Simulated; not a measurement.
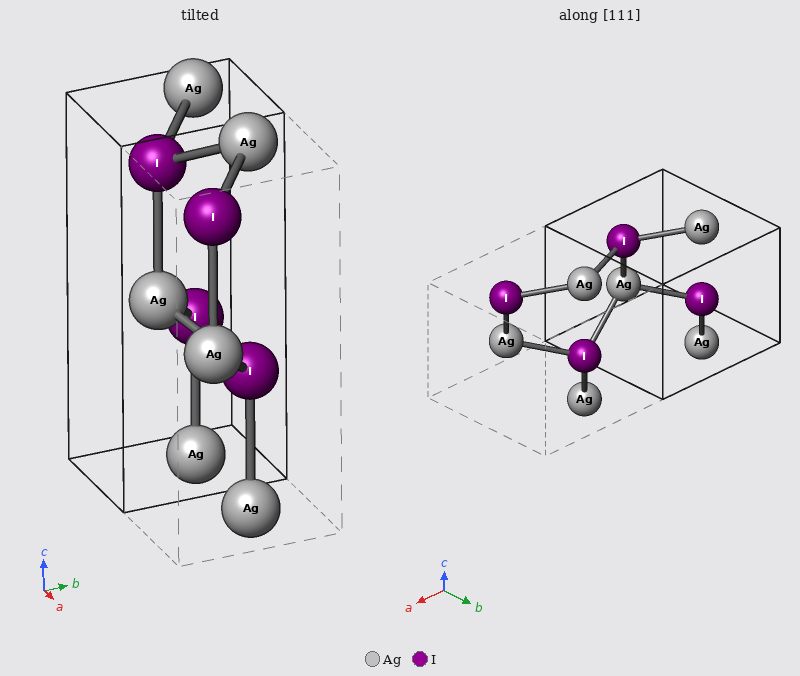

This ball-and-stick model is shown slightly off an axis and along [111]. Solid lines give the unit cell, repeated here 2×1×1 times. Cell: a = 4.581 Å, b = 4.640 Å, c = 7.512 Å, α = 90.62°, β = 91.71°, γ = 121.27°.

The material is AgI. No point symmetry survives, so the space group is P1. It is a distorted form of a primitive hexagonal structure, space group P6_3mc (No. 186) within 0.60 Å: wurtzite. Content of the cell: 2 Ag, 2 I (Z = 2). The neighbours of Ag are four I in a tetrahedral arrangement at about 2.7 to 2.8 Å. Each I atom has four Ag in a tetrahedral arrangement at about 2.7 to 2.8 Å around it. The bonds build a three-dimensional framework.

The initial geometry was a structure as deposited in the Crystallography Open Database. The cell was then strained or its atoms displaced on purpose. It was run through an electronic-structure code as a DFT input.

The run behind this (4 atoms in its input) took 12 min on one thread of Arm Neoverse V1, with a peak memory of 1.7 GiB. The host was shared, so the time is rough. The program was a development build.
